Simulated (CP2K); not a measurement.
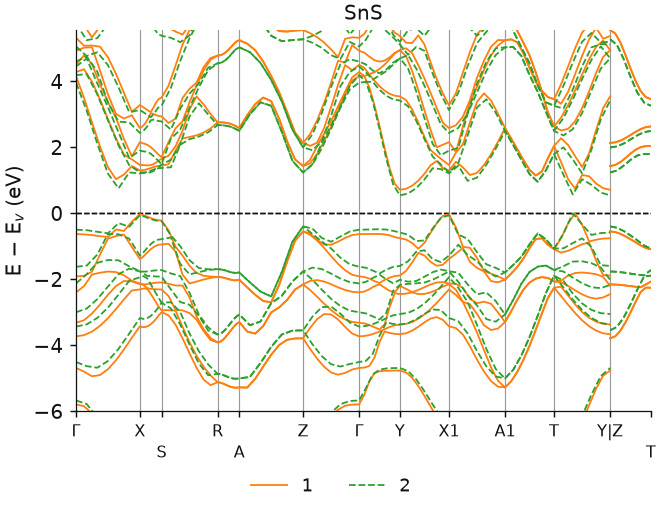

Band structures of SnS, space group Cmcm, 4 atoms in the primitive cell (a = 6.10 Å, b = 6.10 Å, c = 4.18 Å, α = 90.00°, β = 90.00°, γ = 140.27°), by two methods on the same cell. Each is counted from its own valence-band top.

Question: Which curve is which? The methods: r2SCAN, LDA.

Answer: 1 is r2SCAN; 2 is LDA. r2SCAN gives a gap of 0.71 eV along the path and LDA gives a gap of 0.55 eV along the path.

Settings. r2SCAN: POTENTIAL_UZH Sn GTH-SCAN-q4, S GTH-SCAN-q6; TZVP-MOLOPT-SCAN-GTH basis, no spin polarisation, no spin-orbit coupling, 7×7×7 k mesh, Fermi-Dirac smearing of 0.05 eV (CP2K). LDA: GTH_POTENTIALS Sn GTH-PADE-q4, S GTH-PADE-q6; TZVP-MOLOPT-PBE-GTH basis, no spin polarisation, no spin-orbit coupling, 7×7×7 k mesh, Fermi-Dirac smearing of 0.01 eV (CP2K 2026.2).

In reduced coordinates of the cell that was run, X is (0.283, 0.283, 0), S is (0, 0.5, 0), R is (0, 0.5, 0.5), A is (0.283, 0.283, 0.5), Z is (0, 0, 0.5), Y is (−0.5, 0.5, 0), X1 is (−0.283, 0.717, 0), A1 is (−0.283, 0.717, 0.5) and T is (−0.5, 0.5, 0.5). The cell is at −5 GPa in LDA and −4 GPa in r2SCAN. The cell was measured hot, at 905 K. The basis of atomic orbitals isn't converged, which shifts gaps and empty levels. Spin-orbit coupling is left out, which matters for Sn. LDA, GGA and most meta-GGA functionals understate gaps. Measurements of this composition are mostly on another form, of space group No. 62.

Wall times with 4 atoms in the input: LDA band structure, 8.9 s on 4 MPI ranks of Intel Xeon 6975P-C (Granite Rapids); r2SCAN band structure, 45 s on 2 threads of AMD EPYC 9R14 (Zen 4). Launch command of the longer: `OMP_NUM_THREADS=2 cp2k.psmp -i sns_bands.inp -o sns_bands.out`. Each time covers all that its run computed. The hosts were shared with other jobs, which can slow a run.
